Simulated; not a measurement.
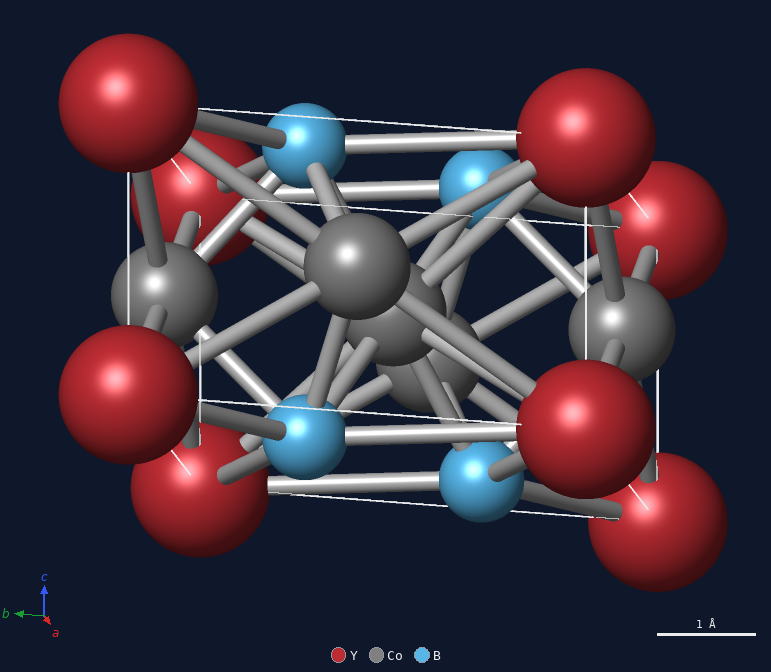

The crystal in a ball-and-stick representation, seen from a general direction. One conventional unit cell is outlined, and atoms on its boundary appear in each equivalent place.

A stick is drawn for B–Co up to 2.65 Å, B–Y up to 3.56 Å, Co–Y up to 3.34 Å (cut-off distances).

Question: Find the formula by counting the atoms in the cell.

Answer: YCo3B2. The cell holds 1 Y, 3 Co, 2 B, counting shared atoms by their share.

Question: Identify the Bravais lattice.

Answer: Primitive hexagonal.

Question: Which of the 230 space groups is it?

Answer: P6/mmm (No. 191), with Y on 1a, Co on 3g and B on 2c.

Question: What is the name of this structure type?

Answer: CeCo₃B₂ type.

Question: Does the bonding give isolated units, chains, sheets or a framework?

Answer: The bonds build a three-dimensional framework.

Starting structure: a structure as deposited in the Crystallography Open Database. Earlier steps of the study may have refined or changed the cell and positions. It was run through an electronic-structure code as a DFT input.

At this level of theory the cell isn't at rest (stretched, at -7 GPa), so its distances can differ from those at equilibrium, the more so the softer the solid.

A run of the r2SCAN single point behind this (6 atoms in its input) took 4.1 min of wall time on one thread of Arm Neoverse V2, with a peak memory of 1.1 GiB. Command: `dft run input.yaml --threads 1 --pin off --max-ram 2560MiB --backend cpu --events-out ev --progress --plain --runs-dir out`. The host was shared with other jobs. The program was a development build.
